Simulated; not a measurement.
System: NiAs-type PtSn, space group P6_3/mmc, 4 atoms in the cell.

```xyz
4
Lattice="4.1014 0.0000 0.0000 -2.0507 3.5519 0.0000 0.0000 0.0000 5.4405" Properties=species:S:1:pos:R:3 pbc="T T T"
Pt    0.0000    0.0000    2.7203
Pt    0.0000    0.0000    0.0000
Sn    2.0507    1.1840    4.0804
Sn    0.0000    2.3679    1.3601
```

Level of theory: LDA, built-in PAW, no spin polarisation, no spin-orbit coupling, 8×8×5 k mesh, 420 eV cutoff, Fermi-Dirac smearing of 0.05 eV.

What does the calculation give for the electronic structure? The path is Γ–M–K–Γ–A–L–H–A|L–M|K–H.

A metal: 4 bands cross the Fermi level along this path. Bands cross the Fermi level on Γ–M, M–K, K–Γ, A–L, L–H, H–A, L–M and K–H, and not on Γ–A. At M the nearest levels lie 1.52 eV below and 0.97 eV above the Fermi level.

Spin-orbit coupling is left out, which matters for Pt and Sn. The PAW data sets were made with another functional.

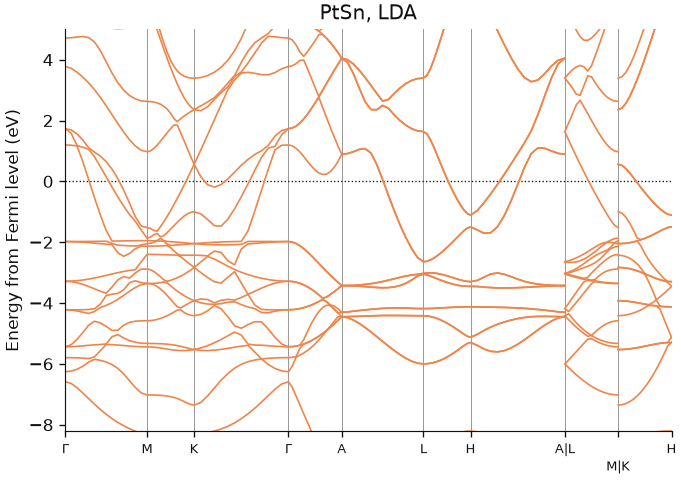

Band structure. Energies are counted from the Fermi level.

A run of the LDA band structure behind this (4 atoms in its input) took 9.6 s of wall time on one thread of Intel Xeon at 2.3 GHz, with a peak memory of 0.51 GiB. The host was shared, so the time is rough. The program was a development build.
